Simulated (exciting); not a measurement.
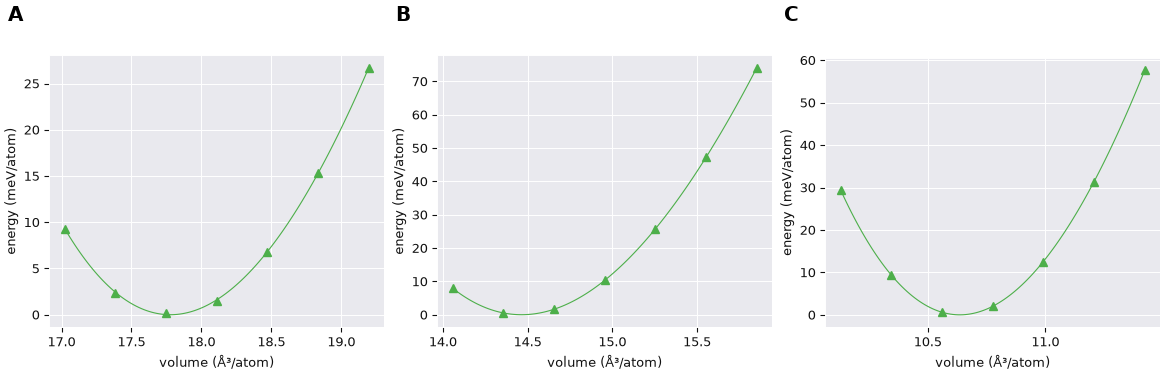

Each panel shows the energy against volume for one of these solids: LuAl₃, Pm-3m (No. 221); TaN, P-6m2 (No. 187); TiRh, P4/mmm (No. 123).

Computed with exciting sodium: all-electron LAPW DFT, no spin polarisation; energies at scaled volumes of the given cell, shape and fractions fixed, counted from the fit's minimum, third-order Birch-Murnaghan fit. Level: PBEsol.

Which panel belongs to which solid?

A is LuAl₃ (energy from 0.19 meV/atom to 26.68 meV/atom, V0 17.78 Å³/atom, B0 86.3 GPa); B is TiRh (energy from 0.53 meV/atom to 74.06 meV/atom, V0 14.46 Å³/atom, B0 211 GPa); C is TaN (energy from 0.59 meV/atom to 57.64 meV/atom, V0 10.64 Å³/atom, B0 359 GPa).

For TaN, limits of the calculation: the atomic fractions, and in a volume scan the shape, are frozen while scaling, which makes layered, chain and framework solids too stiff.

For TiRh, limits of the calculation: the atomic fractions, and in a volume scan the shape, are frozen while scaling, which makes layered, chain and framework solids too stiff.

Cost: 21 of the runs behind this (PBEsol equation of state; inputs of 2 to 4 atoms) needed 2.7 to 6.3 min of wall time each (median 3.6 min), on one thread of AMD EPYC 7R43 (Zen 3) or Arm Neoverse V2. Launch command: `OMP_NUM_THREADS=1 exciting_smp`. The hosts were shared with other jobs, which can slow a run.
